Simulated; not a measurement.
System: GdBi₂BrO₄, space group P4/mmm (No. 123).

Starting cell:
```yaml
crystal:
  lattice:
    - [3.89580, 0.00000, 0.00000]
    - [0.00000, 3.89580, 0.00000]
    - [0.00000, 0.00000, 9.17200]
  atoms:
    - { symbol: Gd, position: [0.00000, 0.00000, 0.00000] }
    - { symbol: Bi, position: [0.50000, 0.50000, 0.72650] }
    - { symbol: Bi, position: [0.50000, 0.50000, 0.27350] }
    - { symbol: Br, position: [0.00000, 0.00000, 0.50000] }
    - { symbol: O, position: [0.50000, 0.00000, 0.84700] }
    - { symbol: O, position: [0.00000, 0.50000, 0.84700] }
    - { symbol: O, position: [0.50000, 0.00000, 0.15300] }
    - { symbol: O, position: [0.00000, 0.50000, 0.15300] }
```

Method: plane-wave density functional theory, PAW datasets, Gaussian smearing 0.05 eV: exchange couplings of a collinear magnet by the force theorem, energy is minus the sum of J e_i.e_j over ordered pairs of unit vectors (each pair twice, positive J parallel). Level: PBEsol+U, collinear spin, no spin-orbit coupling. Hubbard U_eff: Gd 4 eV. The state reached is ferromagnetic.

```tsv
setting	value
PAW set	soft_2
wave cutoff	420 eV
k mesh	6×6×4
```

Predict the exchange couplings J of atom 1 (Gd) to its nearest 4 shells of magnetic neighbours. The cases: 3.90 Å; 5.51 Å; 7.79 Å; 8.71 Å.

The nearest shell has J = −0.034 meV, which favours antiparallel moments. The least value, −0.034 meV, is that of 3.90 Å, and the largest, 0.000 meV, that of 7.79 Å and 8.71 Å. In rising order: 3.90 Å (−0.034), 5.51 Å (−0.022), 7.79 Å (0.000), 8.71 Å (0.000), in meV. The number of such neighbours is 4 for 3.90 Å, 4 for 5.51 Å, 4 for 7.79 Å and 8 for 8.71 Å. The partner atom is 1 in every case.

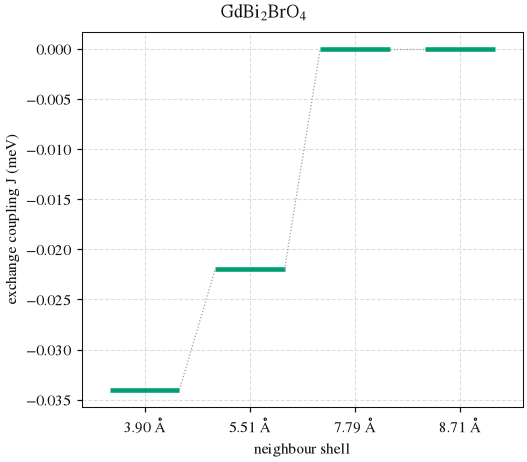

Limits of the calculation: no spin-orbit coupling, which matters for these elements; not tested for a lower state; state of the open shells carried from another run; the upper empty bands still move some couplings by over a tenth of the largest.

The run behind this (8 atoms in its input, 2 SCF iterations) needed 2 min of wall time on 8 threads of Intel Xeon at 2.7 GHz, with a peak memory of 2.9 GiB. The command was `dft run input.yaml --threads 8 --pin off --max-ram 15360MiB --backend cpu --events-out ev --progress --plain --runs-dir out`. The host was shared, so the time is rough. The program was a development build.
